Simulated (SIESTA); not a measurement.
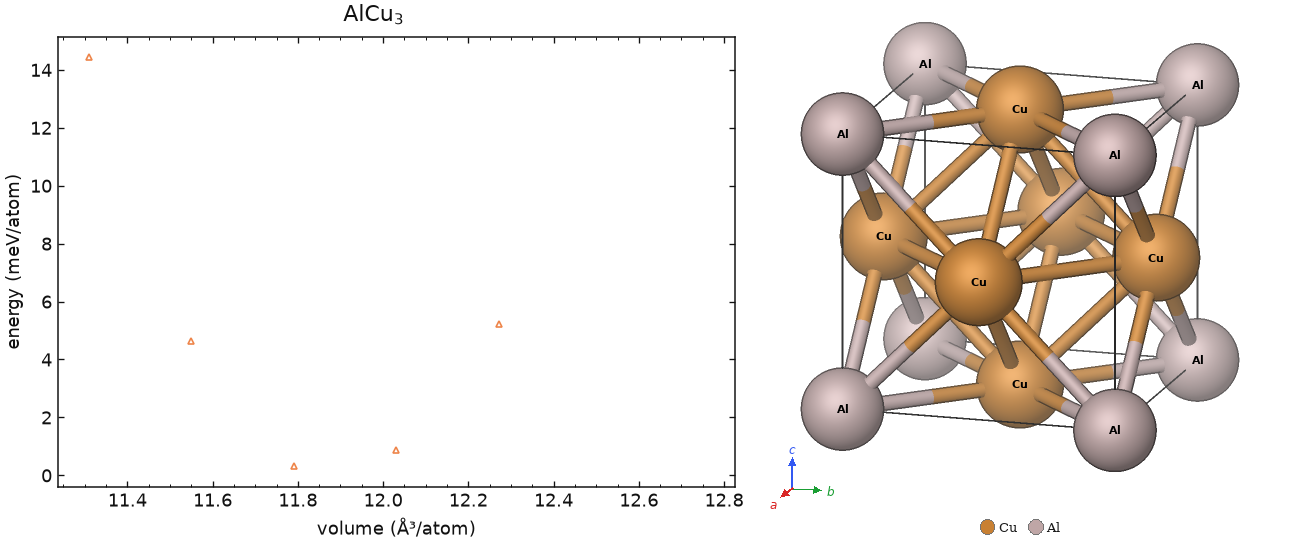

The picture above shows the energy against volume for AlCu₃, space group Pm-3m (No. 221). The conventional cell is drawn beside the plot.

Starting cell:
```xyz
4
Lattice="3.6374 0.0000 0.0000 0.0000 3.6374 0.0000 0.0000 0.0000 3.6374" Properties=species:S:1:pos:R:3 pbc="T T T"
Cu    0.0000    1.8187    1.8187
Cu    1.8187    0.0000    1.8187
Cu    1.8187    1.8187    0.0000
Al    0.0000    0.0000    0.0000
```

How it was computed, with SIESTA 5.4.2: DFT in numerical atomic orbitals with pseudopotentials, no spin polarisation; energies at scaled volumes of the given cell, shape and fractions fixed, counted from the fit's minimum, third-order Birch-Murnaghan fit. Level: PBEsol.

k mesh 7×7×7; occupations Fermi–Dirac; smearing width 0.05 eV; potentials PseudoDojo 0.4 standard, converted to PSML, two zetas on semicore shells; program settings basis DZP, mesh cutoff 800 Ry.

The points at volume 12.51 Å³/atom and 12.75 Å³/atom are left out of the plot. What values does the calculation give there?

| volume (Å³/atom) | energy (meV/atom) |
| --- | --- |
| 12.51 | 13.04 |
| 12.75 | 23.95 |

Note: mulliken charges of long orbitals; short basis over semicore shells.

Run time: the PBEsol equation of state behind this (4 atoms in its input) needed 17 min (wall time) on one thread of Arm Neoverse V1. The host was shared with other jobs.
